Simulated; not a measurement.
# Single-point calculation of Zr7Si8O32 (charge −1) (part 1 of 2)

The run: single-point calculation of Zr7Si8O32 (defect cell, 47 atoms in the cell, total charge −1). Method and program: DFT, PBE, plane waves, PAW, spin-polarised.

The structure derives from a Materials Project entry.

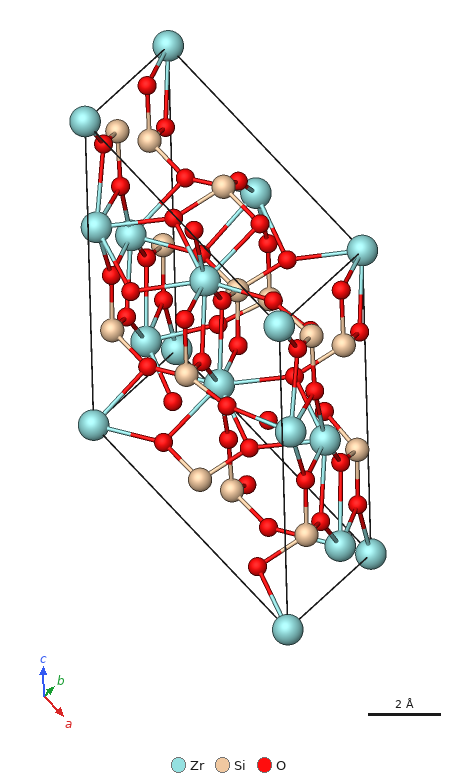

The structure (ball-and-stick view of the cell of the calculation, seen slightly off an axis). An atom can appear more than once, as a periodic image.

Input file:
```yaml
crystal:
  lattice:
    - [0.0, 6.6775194981, -6.0234748228]
    - [-6.6775194981, 0.0, 6.0234748228]
    - [6.6775194981, 0.0, 6.0234748228]
  atoms:
    - { symbol: Zr, position: [0.0, 0.5, 0.5] }
    - { symbol: Zr, position: [0.5, 0.25, 0.75] }
    - { symbol: Zr, position: [0.0, 0.0, 0.0] }
    - { symbol: Zr, position: [0.5, 0.3829990069, 0.3749039978] }
    - { symbol: Zr, position: [-0.0080950091, 0.1170009931, 0.6170009931] }
    - { symbol: Zr, position: [0.5, 0.8749039978, 0.8829990069] }
    - { symbol: Zr, position: [0.0080950091, 0.6250960022, 0.1250960022] }
    - { symbol: Si, position: [0.5, 1.0020714134, 0.5020714134] }
    - { symbol: Si, position: [0.0, 0.75, 0.75] }
    - { symbol: Si, position: [0.5, 0.4979285866, -0.0020714134] }
    - { symbol: Si, position: [0.0, 0.25, 0.25] }
    - { symbol: Si, position: [0.9997444075, 0.8744419369, 0.3744419369] }
    - { symbol: Si, position: [0.5, 0.6255580631, 0.6253024706] }
    - { symbol: Si, position: [0.0002555925, 0.3746975294, 0.8746975294] }
    - { symbol: Si, position: [0.5, 0.1253024706, 0.1255580631] }
    - { symbol: O, position: [0.3005758448, 0.8277698105, 0.3277698105], spin: 0.125 }
    - { symbol: O, position: [0.8171454756, 0.566747921, 0.570286196] }
    - { symbol: O, position: [0.31367696, 0.3144543192, 0.8144543192] }
    - { symbol: O, position: [0.8171454756, 0.070286196, 0.066747921] }
    - { symbol: O, position: [-0.0061266186, 0.689436045, 0.3749341856] }
    - { symbol: O, position: [0.5, 0.4446139738, 0.6366620457] }
    - { symbol: O, position: [0.0061266186, 0.1955626636, 0.8810608042] }
    - { symbol: O, position: [0.5, 0.9448029557, 0.1171486378], spin: 0.125 }
    - { symbol: O, position: [0.9938733814, 0.8749341856, 0.189436045] }
    - { symbol: O, position: [0.5, 0.6171486378, 0.4448029557], spin: 0.125 }
    - { symbol: O, position: [0.0061266186, 0.3810608042, 0.6955626636] }
    - { symbol: O, position: [0.5, 0.1366620457, 0.9446139738] }
    - { symbol: O, position: [0.1828545244, 0.2496024455, 0.2531407204] }
    - { symbol: O, position: [0.6994241552, 0.0271939657, 0.5271939657], spin: 0.125 }
    - { symbol: O, position: [0.1828545244, 0.7531407204, 0.7496024455] }
    - { symbol: O, position: [0.68632304, 0.5007773591, 0.0007773591] }
    - { symbol: O, position: [0.5, 0.1855456808, 0.4992226409] }
    - { symbol: O, position: [1.0035382749, 0.933252079, 0.7503975545] }
    - { symbol: O, position: [0.5, 0.6722301895, 0.9728060343], spin: 0.125 }
    - { symbol: O, position: [0.9964617251, 0.429713804, 0.2468592796] }
    - { symbol: O, position: [0.1920480719, 0.0553860262, 0.5553860262] }
    - { symbol: O, position: [0.6854981407, 0.810563955, 0.8044373364] }
    - { symbol: O, position: [0.1723456821, 0.5551970443, 0.0551970443], spin: 0.125 }
    - { symbol: O, position: [0.6854981407, 0.3044373364, 0.310563955] }
    - { symbol: O, position: [0.8276543179, 0.8828513622, 0.3828513622], spin: 0.125 }
    - { symbol: O, position: [0.3145018593, 0.6250658144, 0.6189391958] }
    - { symbol: O, position: [0.8079519281, 0.3633379543, 0.8633379543] }
    - { symbol: O, position: [0.3145018593, 0.1189391958, 0.1250658144] }
    - { symbol: O, position: [0.0035382749, 0.2503975545, 0.433252079] }
    - { symbol: O, position: [0.5, 0.9992226409, 0.6855456808] }
    - { symbol: O, position: [0.9964617251, 0.7468592796, 0.929713804] }
    - { symbol: O, position: [0.5, 0.4728060343, 0.1722301895], spin: 0.125 }
  host:
    lattice:
      - [-3.3387597491, 3.3387597491, 3.0117374114]
      - [3.3387597491, -3.3387597491, 3.0117374114]
      - [3.3387597491, 3.3387597491, -3.0117374114]
    atoms:
      - { symbol: Zr, position: [0.0, 0.0, 0.0] }
      - { symbol: Zr, position: [0.75, 0.25, 0.5] }
      - { symbol: Si, position: [0.5, 0.5, 0.0] }
      - { symbol: Si, position: [0.25, 0.75, 0.5] }
      - { symbol: O, position: [0.1359051605, 0.3196650584, 0.8162401022] }
      - { symbol: O, position: [0.0696650584, 0.7534249562, 0.6837598978] }
      - { symbol: O, position: [0.0696650584, 0.3859051605, 0.3162401022] }
      - { symbol: O, position: [0.5034249562, 0.3196650584, 0.1837598978] }
      - { symbol: O, position: [0.6803349416, 0.4965750438, 0.8162401022] }
      - { symbol: O, position: [0.6140948395, 0.9303349416, 0.6837598978] }
      - { symbol: O, position: [0.2465750438, 0.9303349416, 0.3162401022] }
      - { symbol: O, position: [0.6803349416, 0.8640948395, 0.1837598978] }
total_charge: -1
basis:
  ecutwfc: 420
  xc_grid: 2
kpoints:
  mp_grid: { grid: [2, 2, 2], shift: [0.5, 0.5, 0.5] }
hamiltonian:
  xc: pbe
scf:
  occupations: { method: gaussian, width: 0.01 }
  mixing: { algorithm: anderson, beta: 0.2, ndim: 16 }
output:
  forces: true
  eigenvalues: true
magnetization:
  spin_polarized: true
```

Hardware: 4 threads of Arm Neoverse V2, 24 GiB of memory available, shared host.

Launched with:
```bash
dft run input.yaml --threads 4 --pin off --max-ram 10240MiB --backend cpu --events-out ev --progress --plain --runs-dir out
```

Log:
```
Engine: dft, aarch64-unknown-linux-gnu
Pseudopotentials: kind: paw
Pseudopotential: Zr, paw, valence charge 12, recommended cutoff 420 eV (normal), Zr.paw
Pseudopotential: Si, paw, valence charge 4, recommended cutoff 420 eV (normal), Si.paw
Pseudopotential: O, paw, valence charge 6, recommended cutoff 420 eV (normal), O.paw
Functional definition: PBE
  parameter kappa = 0.804
  parameter beta = 0.06672455060314922
  exchange = pbe_x(kappa = kappa, mu = beta*pi^2/3)
  correlation = pbe_c(beta = beta)
Crystal: 47 atoms, lattice volume = 537.165 Å³
Basis set: ecut = 420 eV, 10469 PW (Γ), exchange–correlation on 128×128×128 points (8 copies of the dense FFT grid, shifted against one another)
Bands: 202, of which v1, the nominal top of the filled ones, is band 155 counted from 1 (154 counted from 0)
Symmetry: 8 space group operations
Space group: I-42m (ITA 121), of the structure as read, at distance tolerance 8.1e-5 Å
Magnetic group: BNS 121.327 (UNI 987), of the structure as read, at distance tolerance 8.1e-5 Å
k-points: 3 of 8 (time reversal used)
Non-local potential: Zr, projectors of the file, l = 0: 3, l = 1: 2, l = 2: 2, l = 3: 2
Non-local potential: Si, projectors of the file, l = 0: 2, l = 1: 2, l = 2: 2
Non-local potential: O, projectors of the file, l = 0: 2, l = 1: 2, l = 2: 1
PAW form: soft (Blöchl's): semilocal exchange-correlation on the pseudo side does not see the compensation charge
PAW one-centre angular grid: Zr, 590 points (default); XC on 64 Gauss nodes
PAW one-centre angular grid: Si, 110 points (default); XC on 64 Gauss nodes
PAW one-centre angular grid: O, 110 points (default); XC on 64 Gauss nodes
Initial density: superposition of atomic densities (chi_scale 0.1, normalization cell, long waves kept (reshape's long-wave potential 0.27 eV rms))
Starting moments: Σ|m| = 1 μB on 8 of 47 sites
Initial wavefunctions: pseudopotential atomic-orbital guess
Functional: x = pbe(κ = 0.804, μ = 0.2195149727645171), c = pbe(β = 0.06672455060314922)
SCF iter   1: F=—  HF=-52576.899317 eV  |F-HF|=—  |Δ(HF+E_count)|=         —  Δρ=4.93e-2 (↑4.31e-2 ↓4.93e-2)  dr2=6.97e1  dr2_m=9.11e-1  M=3.000 μB ∫|m|=3.188 μB  β_m=0.20  ethr=3.10e-3  ⟨swp⟩=6.0  Hψ=4585  notcnv=0  defer=214
Mixer restart at iter 1: flushing history
preconditioner: auto → Resta (q_TF=auto, 2.488 Å⁻¹)  ε∞=5.0  [insulator: Δε(μ)=0.029 eV  Ē_g=12.751 eV  σ=0.010 eV  W_gap=0.52  n_scr=152 (ndim 16)  ℏωp=25.5 eV  f_vac=0.006  D(μ)=31.54/eV (n_scr^D=306)  ε∞_Penn≈5.0]
spin=Collinear: Resta preconditioning applied to the charge; magnetization (m = ρ↑ − ρ↓) channel mixes plain (no charge-response kernel on spin).
SCF iter   2: F=—  HF=-52569.177240 eV  |F-HF|=—  |Δ(HF+E_count)|=    7.72e0  Δρ=3.38e-2 (↑3.12e-2 ↓3.38e-2)  dr2=3.35e1  dr2_m=5.95e-1  M=3.000 μB ∫|m|=3.140 μB  β_m=0.45  ethr=3.10e-3  ⟨swp⟩=3.0  Hψ=2149  notcnv=0  defer=240  κ⁻¹=1.0e0(r=1)
SCF iter   3: F=—  HF=-52569.273143 eV  |F-HF|=—  |Δ(HF+E_count)|=   9.59e-2  Δρ=1.86e-2 (↑1.84e-2 ↓1.86e-2)  dr2=6.07e0  dr2_m=3.69e-2  M=3.000 μB ∫|m|=3.162 μB  β_m=0.80  ethr=3.10e-3  ⟨swp⟩=3.0  Hψ=1980  notcnv=0  defer=241  κ⁻¹=1.1e-3(r=2)
SCF iter   4: F=—  HF=-52575.500614 eV  |F-HF|=—  |Δ(HF+E_count)|=    6.23e0  Δρ=9.67e-3 (↑8.76e-3 ↓9.67e-3)  dr2=1.63e0  dr2_m=6.74e-3  M=3.000 μB ∫|m|=3.265 μB  β_m=0.80  ethr=1.96e-3  ⟨swp⟩=2.2  Hψ=2105  notcnv=0  defer=239  κ⁻¹=3.5e-4(r=3)
SCF iter   5: F=—  HF=-52576.747259 eV  |F-HF|=—  |Δ(HF+E_count)|=    1.25e0  Δρ=6.32e-3 (↑6.32e-3 ↓6.22e-3)  dr2=8.28e-1  dr2_m=1.37e-3  M=3.000 μB ∫|m|=3.291 μB  β_m=0.80  ethr=5.27e-4  ⟨swp⟩=2.2  Hψ=1857  notcnv=0  defer=238  κ⁻¹=1.8e-4(r=4)
SCF iter   6: F=—  HF=-52576.962248 eV  |F-HF|=—  |Δ(HF+E_count)|=   2.15e-1  Δρ=3.11e-3 (↑2.89e-3 ↓3.11e-3)  dr2=1.95e-1  dr2_m=3.30e-3  M=3.000 μB ∫|m|=3.294 μB  β_m=0.80  ethr=2.68e-4  ⟨swp⟩=2.2  Hψ=1941  notcnv=0  defer=239  κ⁻¹=1.3e-5(r=5)
SCF iter   7: F=—  HF=-52576.931440 eV  |F-HF|=—  |Δ(HF+E_count)|=         —  Δρ=2.32e-3 (↑1.65e-3 ↓2.32e-3)  dr2=6.66e-2  dr2_m=2.41e-3  M=3.000 μB ∫|m|=3.313 μB  β_m=0.80  ethr=6.31e-5  ⟨swp⟩=2.3  Hψ=1516  notcnv=0  defer=239
Mixer restart at iter 7: flushing history
SCF iter   8: F=—  HF=-52576.948353 eV  |F-HF|=—  |Δ(HF+E_count)|=   1.69e-2  Δρ=1.75e-3 (↑1.32e-3 ↓1.75e-3)  dr2=4.43e-2  dr2_m=6.92e-4  M=3.000 μB ∫|m|=3.320 μB  β_m=0.80  ethr=2.15e-5  ⟨swp⟩=2.0  Hψ=1240  notcnv=0  defer=239  κ⁻¹=1.0e0(r=1)
SCF iter   9: F=—  HF=-52576.981068 eV  |F-HF|=—  |Δ(HF+E_count)|=   3.27e-2  Δρ=6.93e-4 (↑6.93e-4 ↓6.54e-4)  dr2=7.87e-3  dr2_m=4.01e-4  M=3.000 μB ∫|m|=3.328 μB  β_m=0.80  ethr=1.43e-5  ⟨swp⟩=2.5  Hψ=1950  notcnv=0  defer=239  κ⁻¹=9.2e-4(r=2)
SCF iter  10: F=—  HF=-52576.985036 eV  |F-HF|=—  |Δ(HF+E_count)|=   3.97e-3  Δρ=4.01e-4 (↑3.94e-4 ↓4.01e-4)  dr2=3.10e-3  dr2_m=5.86e-5  M=3.000 μB ∫|m|=3.318 μB  β_m=0.80  ethr=2.55e-6  ⟨swp⟩=2.0  Hψ=1698  notcnv=0  defer=239  κ⁻¹=1.5e-4(r=3)
SCF iter  11: F=—  HF=-52576.986401 eV  |F-HF|=—  |Δ(HF+E_count)|=   1.37e-3  Δρ=2.06e-4 (↑1.95e-4 ↓2.06e-4)  dr2=7.41e-4  dr2_m=1.55e-5  M=3.000 μB ∫|m|=3.317 μB  β_m=0.80  ethr=1.00e-6  ⟨swp⟩=2.0  Hψ=1821  notcnv=0  defer=239  κ⁻¹=4.8e-5(r=4)
SCF iter  12: F=—  HF=-52576.986650 eV  |F-HF|=—  |Δ(HF+E_count)|=   2.49e-4  Δρ=1.41e-4 (↑1.31e-4 ↓1.41e-4)  dr2=3.46e-4  dr2_m=2.48e-6  M=3.000 μB ∫|m|=3.318 μB  β_m=0.80  ethr=2.40e-7  ⟨swp⟩=2.0  Hψ=1849  notcnv=0  defer=239  κ⁻¹=4.0e-5(r=5)
SCF iter  13: F=—  HF=-52576.986846 eV  |F-HF|=—  |Δ(HF+E_count)|=   1.96e-4  Δρ=8.30e-5 (↑6.51e-5 ↓8.30e-5)  dr2=7.56e-5  dr2_m=4.96e-6  M=3.000 μB ∫|m|=3.319 μB  β_m=0.80  ethr=1.12e-7  ⟨swp⟩=2.0  Hψ=1866  notcnv=0  defer=239  κ⁻¹=8.1e-6(r=6)
SCF iter  14: F=—  HF=-52576.986875 eV  |F-HF|=—  |Δ(HF+E_count)|=   2.93e-5  Δρ=4.89e-5 (↑3.89e-5 ↓4.89e-5)  dr2=3.22e-5  dr2_m=3.62e-7  M=3.000 μB ∫|m|=3.318 μB  β_m=0.80  ethr=2.45e-8  ⟨swp⟩=2.0  Hψ=1748  notcnv=0  defer=239  κ⁻¹=3.2e-6(r=7)
SCF iter  15: F=—  HF=-52576.986893 eV  |F-HF|=—  |Δ(HF+E_count)|=   1.76e-5  Δρ=2.18e-5 (↑2.18e-5 ↓1.92e-5)  dr2=6.59e-6  dr2_m=2.91e-7  M=3.000 μB ∫|m|=3.318 μB  β_m=0.80  ethr=1.04e-8  ⟨swp⟩=2.0  Hψ=1718  notcnv=0  defer=239  κ⁻¹=9.5e-7(r=8)
SCF iter  16: F=—  HF=-52576.986898 eV  |F-HF|=—  |Δ(HF+E_count)|=   4.71e-6  Δρ=1.05e-5 (↑9.23e-6 ↓1.05e-5)  dr2=1.56e-6  dr2_m=5.47e-8  M=3.000 μB ∫|m|=3.318 μB  β_m=0.80  ethr=2.13e-9  ⟨swp⟩=2.0  Hψ=1823  notcnv=0  defer=239  κ⁻¹=3.6e-7(r=9)
SCF iter  17: F=—  HF=-52576.986898 eV  |F-HF|=—  |Δ(HF+E_count)|=   4.42e-7  Δρ=6.67e-6 (↑6.55e-6 ↓6.67e-6)  dr2=8.60e-7  dr2_m=1.08e-8  M=3.000 μB ∫|m|=3.318 μB  β_m=0.80  ethr=5.05e-10  ⟨swp⟩=1.0  Hψ=1212  notcnv=0  defer=239  κ⁻¹=9.0e-8(r=10)
SCF iter  18: F=—  HF=-52576.986899 eV  |F-HF|=—  |Δ(HF+E_count)|=   5.14e-7  Δρ=3.85e-6 (↑2.66e-6 ↓3.85e-6)  dr2=1.12e-7  dr2_m=1.76e-8  M=3.000 μB ∫|m|=3.318 μB  β_m=0.80  ethr=2.78e-10  ⟨swp⟩=2.0  Hψ=1841  notcnv=0  defer=239  κ⁻¹=1.2e-8(r=11)
SCF iter  19: F=—  HF=-52576.986899 eV  |F-HF|=—  |Δ(HF+E_count)|=   1.29e-7  Δρ=2.27e-6 (↑1.51e-6 ↓2.27e-6)  dr2=5.95e-8  dr2_m=3.22e-9  M=3.000 μB ∫|m|=3.318 μB  β_m=0.80  ethr=3.62e-11  ⟨swp⟩=2.0  Hψ=1854  notcnv=0  defer=239  κ⁻¹=6.9e-9(r=12)
SCF iter  20: F=—  HF=-52576.986899 eV  |F-HF|=—  |Δ(HF+E_count)|=   3.35e-8  Δρ=1.40e-6 (↑1.17e-6 ↓1.40e-6)  dr2=3.15e-8  dr2_m=6.65e-10  M=3.000 μB ∫|m|=3.318 μB  β_m=0.80  ethr=1.93e-11  ⟨swp⟩=2.0  Hψ=1638  notcnv=0  defer=239  κ⁻¹=2.8e-9(r=13)
SCF iter  21: F=-52576.986899 eV  HF=-52576.986899 eV  |F-HF|=3.58e-9  |Δ(HF+E_count)|=   2.86e-8  Δρ=9.65e-7 (↑5.50e-7 ↓9.65e-7)  dr2=1.19e-8  dr2_m=7.54e-10  M=3.000 μB ∫|m|=3.318 μB  ethr=1.02e-11  ⟨swp⟩=10.0  Hψ=6021  notcnv=0
SCF 1 converged in 21 iterations: F = -52576.986899 eV  dr2 = 1.19e-8
  greatest PAW one-centre occupation: 0.995 electrons in one spin orbital (limit 2), on the Zr atom at site 1 (counted from 0), in its partial waves of l = 0
```

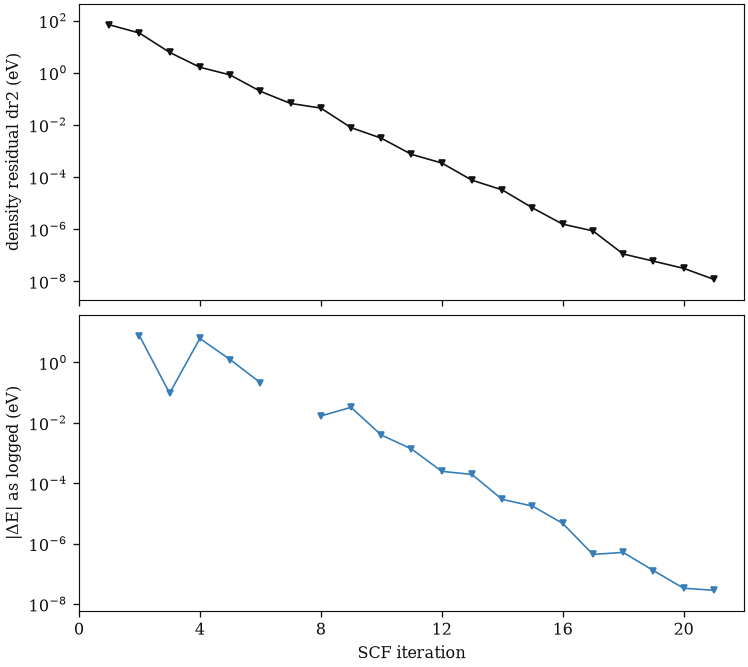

Convergence of the self-consistent field: density residual dr2 and size of the energy change against the SCF iteration. The residual falls at every step.

```
this state was not tested for a lower state beside it, because the mixer in use, unlike msr1, does not test its closes by its own steps (another_mixer; see scf.mixing.algorithm and scf.lower_state_search)
SCF converged after 21 iterations
Magnetization: 3.0000 μB (156.0000 up, 153.0000 down)
Absolute magnetization: 3.3190 μB (∫|ρ↑−ρ↓|, with the PAW one-centre terms)
Spin contamination: 0.0066 ħ² per cell (⟨S²⟩ above its minimum at these occupations)
Per-site moments (μB) at R_I (Å): [(-0.002839660661589161, 0.8839805769649683), (-0.005077289348753426, 0.871954055508188), (-0.0028396606615891913, 0.8839805769649686), (-0.0055864691879686365, 0.8530462976444596), (-0.005586469187968662, 0.8530462976444594), (-0.005586469187968694, 0.8530462976444596), (-0.005586469187968522, 0.8530462976444594), (-0.003969004710637401, 0.6626699378482247), (-0.0002077774972315319, 0.6738329668591305), (-0.003969004710637368, 0.6626699378482248), (-0.0002077774972315378, 0.6738329668591306), (-0.0013029186597376143, 0.6670905238504595), (-0.0013029186597374503, 0.6670905238504593), (-0.0013029186597375761, 0.6670905238504593), (-0.0013029186597375822, 0.6670905238504595), (0.19783002807083655, 0.6626699378482248), (0.013706520060333901, 0.6738329668591305), (0.08112091069401321, 0.6817743150882408), (0.013706520060333873, 0.6738329668591307), (0.04509088856263698, 0.6770174530225332), (0.05485961746021198, 0.6768495415987158), (0.04509088856263689, 0.6770174530225325), (0.14676398174765398, 0.6670905238504595), (0.04509088856263693, 0.6770174530225328), (0.14676398174765423, 0.6670905238504593), (0.04509088856263701, 0.6770174530225335), (0.05485961746021202, 0.676849541598716), (0.013706520060333901, 0.6738329668591306), (0.1978300280708364, 0.6626699378482247), (0.01370652006033391, 0.6738329668591306), (0.08112091069401318, 0.681774315088241), (0.08112091069401318, 0.6817743150882414), (0.013706520060333821, 0.673832966859131), (0.19783002807083652, 0.6626699378482248), (0.013706520060333818, 0.6738329668591306), (0.05485961746021204, 0.6768495415987158), (0.045090888562636926, 0.677017453022533), (0.14676398174765415, 0.6670905238504593), (0.045090888562637, 0.6770174530225327), (0.14676398174765423, 0.6670905238504595), (0.045090888562637044, 0.677017453022533), (0.05485961746021208, 0.6768495415987158), (0.045090888562636905, 0.6770174530225328), (0.013706520060333943, 0.6738329668591306), (0.08112091069401325, 0.6817743150882406), (0.013706520060333953, 0.673832966859131), (0.1978300280708365, 0.6626699378482248)]
Free energy (F): -52576.986899 eV
Harris-Foulkes:  -52576.986899 eV  (|F-HF|=3.58e-9)
Internal energy: -52576.985464 eV  (E = F + TS)
E sigma→0 (E₀):  -52576.986181 eV
Entropy (-TS):   -0.001435 eV (-0.031 meV/atom)
Fermi energy:    6.846341 eV
--- Per-component energies (eV) ---
  E_band       = -1263.696404
  E_kinetic    = 8369.387257
  E_local      = -17854.602053  (includes V_loc(G=0)·N_el)
  E_nonlocal   = 2261.971638
  E_hartree    = 6227.025012
  E_xc         = -3968.315795
  E_vxc        = -4767.890620  (∫ρ·V_xc dr)
  E_paw        = -29842.008886  (= ΣΔE_a)
  E_vpaw       = -1726.692228  (= ΣTr[D̂ρ^β])
  E_aug_tail   = 0.079695  (compensation charges beyond the density's cutoff)
  E_ewald      = -17770.522332
  E_smearing   = -0.001435  (= −TS)
  E_closure    = 0.000000  (closes the sum)
  E_deformation_potential = -16.369625  (in the stress; not in F)
  Σ components = -52576.986899   (vs F -52576.986899, Δ=0.00e0)
```

Timing: the run behind this (47 atoms in its input) needed 69 s of wall time on 4 threads of Arm Neoverse V2. The machine was shared, so the time is rough. The program was a development build.
